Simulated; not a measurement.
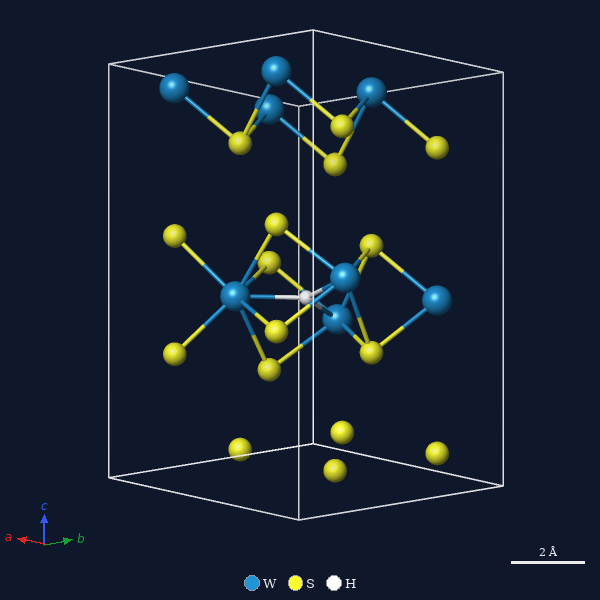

We look at a ball-and-stick model of the crystal from a general direction. The parallelepiped is the supercell. The host is WS2, in a cell of 24 sites, and the cell carries a charge of -1.

### Spot the defect.

An interstitial hydrogen atom. It is bonded to three W in a trigonal planar arrangement at about 2.0 Å. Not all metal-metal contacts are counted.

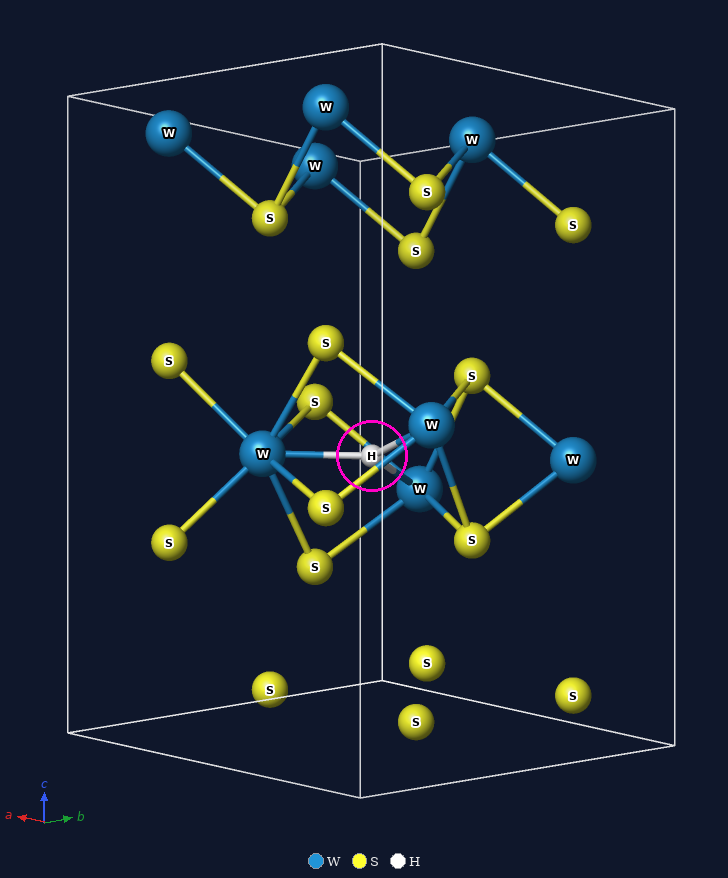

The same cell with a ring at the defect's site.

The atoms were relaxed in the host's cell with DFT PBE+D3(BJ), scalar-relativistic, plane waves, PAW.

Time and hardware: the PBE+D3(BJ) relaxation behind this (25 atoms in its input) took 2.5 min (wall time) on 4 threads of virtual AMD Turin (Zen 5), with a peak memory of 1.5 GiB. The machine was shared, and the program was a development build.
